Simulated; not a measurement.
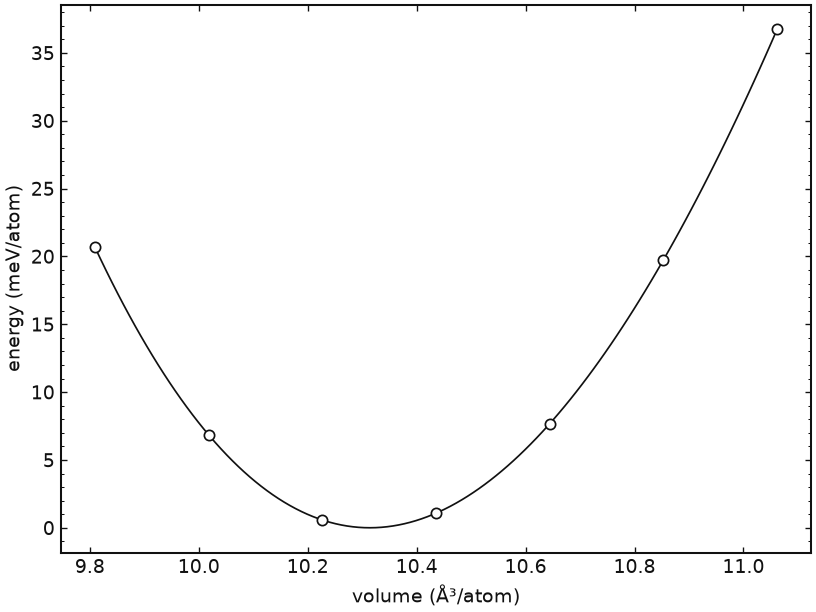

Plotted: energy against volume for TiO₂, space group P4_2/mnm (No. 136).

The given structure:
```
Ti O
1.0
     4.59984    0.00000    0.00000
     0.00000    4.59984    0.00000
     0.00000    0.00000    2.95921
Ti O
2 4
Direct
  0.00000 0.00000 0.50000
  0.50000 0.50000 0.00000
  0.30432 0.30432 0.50000
  0.19568 0.80432 0.00000
  0.80432 0.19568 0.00000
  0.69568 0.69568 0.50000
```

Method: all-electron LAPW DFT, no spin polarisation; energies at scaled volumes of the given cell, shape and fractions fixed, counted from the fit's minimum, third-order Birch-Murnaghan fit. Level: PBEsol.

```json
{"setting": "k mesh", "value": "6×6×9"}
{"setting": "occupations", "value": "Fermi–Dirac"}
{"setting": "smearing width", "value": "0.05 eV"}
{"setting": "potentials", "value": "all electron LAPW, scalar relativistic"}
{"setting": "program settings", "value": "basis error eV/atom 0.001"}
```

From this curve and the settings, what does the calculation give for the pressure at the same points?

The pressure falls from 13.71 GPa at volume 9.81 Å³/atom to −14.80 GPa at 11.06 Å³/atom, and changes sign near 10.32 Å³/atom.

```tsv
volume (Å³/atom)	pressure (GPa)
9.81	13.71
10.02	7.61
10.23	2.12
10.44	-2.81
10.64	-7.24
10.85	-11.22
11.06	-14.80
```

Caveats: the atomic fractions, and in a volume scan the shape, are frozen while scaling, which makes layered, chain and framework solids too stiff.

Run time: the PBEsol equation of state behind this (6 atoms in its input) took 97 s (wall time) on 4 threads of Intel Xeon 6975P-C (Granite Rapids). The host was shared, and the program was a development build.
